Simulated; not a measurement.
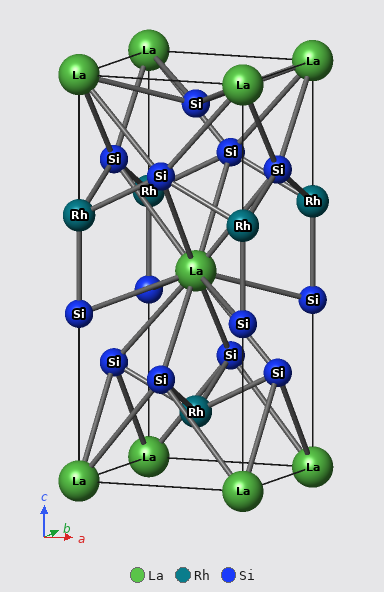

This ball-and-stick model is shown slightly off an axis. The conventional unit cell is outlined; an atom on or near a face, edge or corner is repeated at each equivalent position.

Question: What ratio of elements does the structure have?

Answer: LaSi$_{3}$Rh. The cell holds 2 La, 6 Si, 2 Rh, counting shared atoms by their share.

Question: Which of the Bravais lattices applies?

Answer: Body-centred tetragonal.

Question: Which space group does it belong to?

Answer: I4mm (No. 107), with La on 2a, Rh on 2a, Si on 2a and Si on 4b.

Provenance: a structure listed in the Materials Project. The geometry was optimised with the program, DFT PBEsol, scalar-relativistic, plane waves, PAW.

The PBEsol cell relaxation behind this (5 atoms in its input) took 12 s on 8 threads of Intel Xeon 6975P-C (Granite Rapids), with a peak memory of 0.69 GiB. The host was shared, and the program was a development build.
